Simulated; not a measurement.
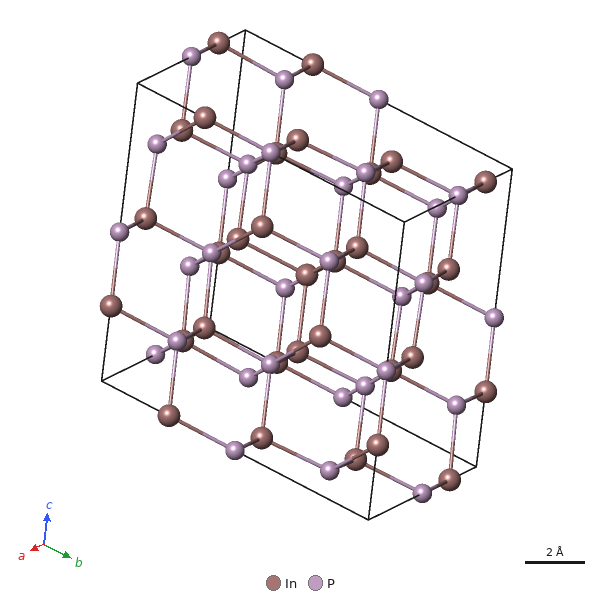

A ball-and-stick rendering, viewed slightly off an axis. The parallelepiped is the supercell. The host is InP, in a cell of 32 sites, and the cell carries a charge of -2.

Q: Which defect is modelled here, and what are its neighbours?

A: Indium on a phosphorus site (an antisite). It is bonded to four In in a tetrahedral arrangement at about 2.7 Å.

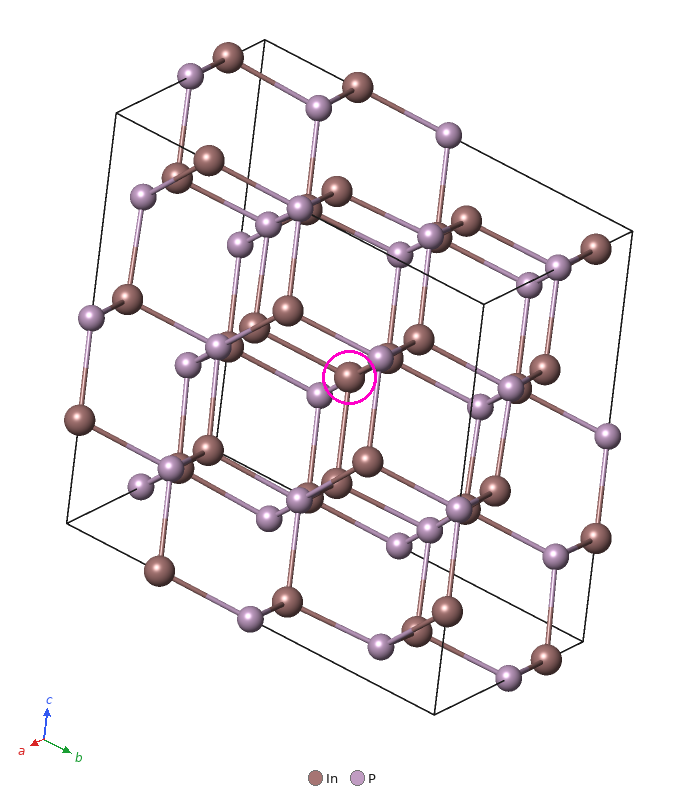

The same cell with a ring at the defect's site.

The atoms were relaxed in the host's cell with DFT PBE, scalar-relativistic, plane waves, PAW.

Timing: the PBE relaxation behind this (32 atoms in its input) took 56 s of wall time on 4 threads of Arm Neoverse V2, with a peak memory of 1.8 GiB. The machine was shared, and the program was a development build.
